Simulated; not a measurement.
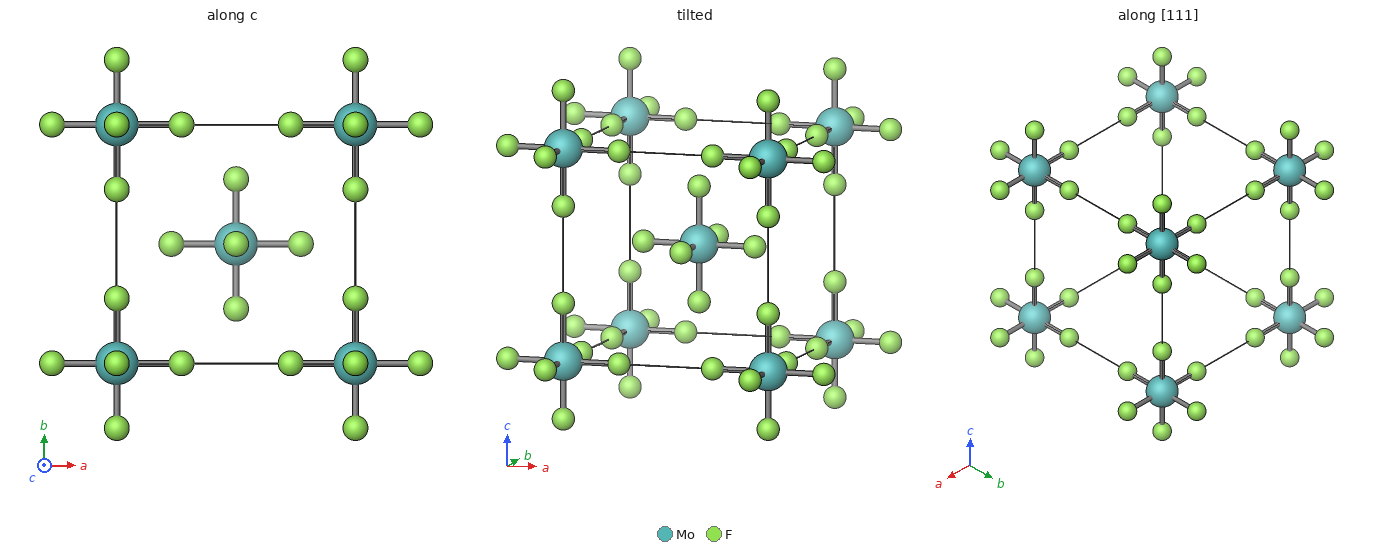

The structure above is drawn in ball-and-stick style and viewed along the c axis, slightly off an axis and along [111]. One conventional unit cell is framed, with atoms on its boundary repeated. Finite groups of bonded atoms are drawn whole.

Connected in the drawing: F–Mo up to 2.32 Å (cut-off distances).

Q: What ratio of elements does the structure have?

A: MoF6. The cell holds 2 Mo, 12 F, counting shared atoms by their share.

Q: How many neighbours does Mo have, and of what kind?

A: Six F in an octahedral arrangement.

Q: What does the coordination shell of F look like?

A: One Mo.

Origin of the cell: a structure listed in the Materials Project. Earlier steps of the study may have refined or changed the cell and positions. An electronic-structure calculation with the program was run on it.

Time and hardware: the PBE single point behind this (7 atoms in its input) took 74 s (wall time) on one thread of Intel Xeon at 2.7 GHz, with a peak memory of 0.59 GiB. The host was shared, so the time is rough. The program was a development build.
